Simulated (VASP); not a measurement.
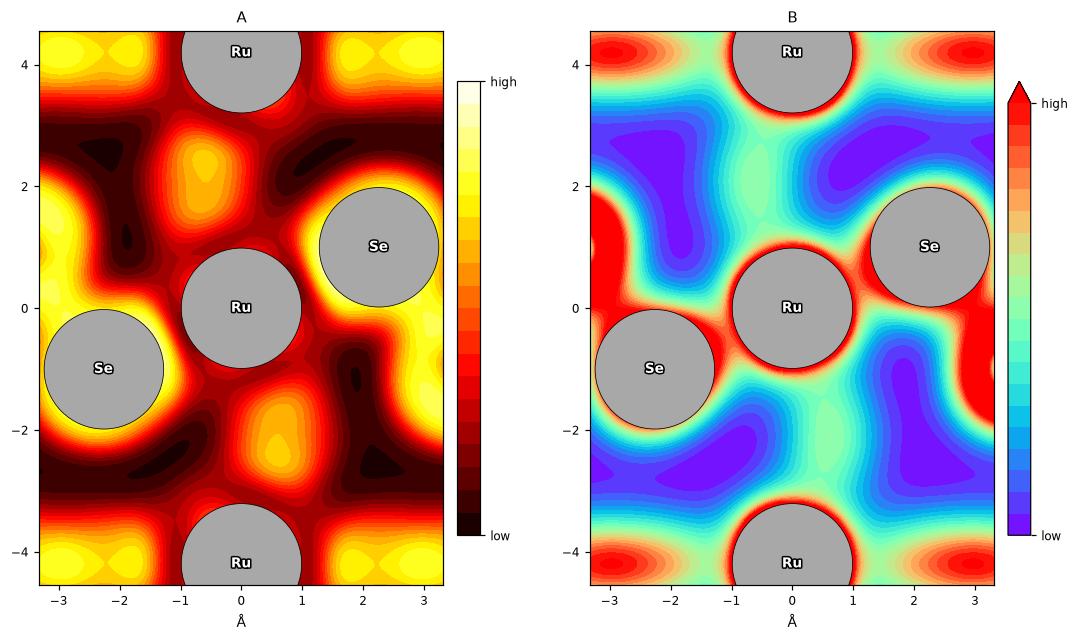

RuSe2: 2 fields on the (101) plane of the conventional cell, with unlabelled colour scales. Grey discs cover the atomic cores.

Space group Pa-3.

Computed with Kohn-Sham DFT of a periodic cell, MS2, VASP PAW PBE potentials, recommended in VASP 6.6.1.

```yaml
crystal:
  lattice:
    - [5.93360, 0.00000, 0.00000]
    - [0.00000, 5.93360, 0.00000]
    - [0.00000, 0.00000, 5.93360]
  atoms:
    - { symbol: Ru, position: [0.00000, 0.50000, 0.50000] }
    - { symbol: Ru, position: [0.50000, 0.50000, 0.00000] }
    - { symbol: Ru, position: [0.50000, 0.00000, 0.50000] }
    - { symbol: Ru, position: [0.00000, 0.00000, 0.00000] }
    - { symbol: Se, position: [0.38065, 0.11935, 0.88065] }
    - { symbol: Se, position: [0.11935, 0.88065, 0.38065] }
    - { symbol: Se, position: [0.88065, 0.38065, 0.11935] }
    - { symbol: Se, position: [0.61935, 0.61935, 0.61935] }
    - { symbol: Se, position: [0.61935, 0.88065, 0.11935] }
    - { symbol: Se, position: [0.88065, 0.11935, 0.61935] }
    - { symbol: Se, position: [0.11935, 0.61935, 0.88065] }
    - { symbol: Se, position: [0.38065, 0.38065, 0.38065] }
```

Q: Match the panels to the quantities (electron localisation function and valence pseudo-density).

A: Panel A: electron localisation function. Panel B: valence pseudo-density. From the grid: Ru–Se (2.47 Å): the density is about 0.55 e/Å³ at the midpoint; the ELF is about 0.45 at the midpoint.

Timing: the VASP run behind this (12 atoms in its input) took 9.1 min (wall time) on one MPI rank of Intel Xeon Platinum 8488C (Sapphire Rapids). Command: `mpirun -np 1 vasp_std > vasp.out`. The host was shared, so the time is rough.
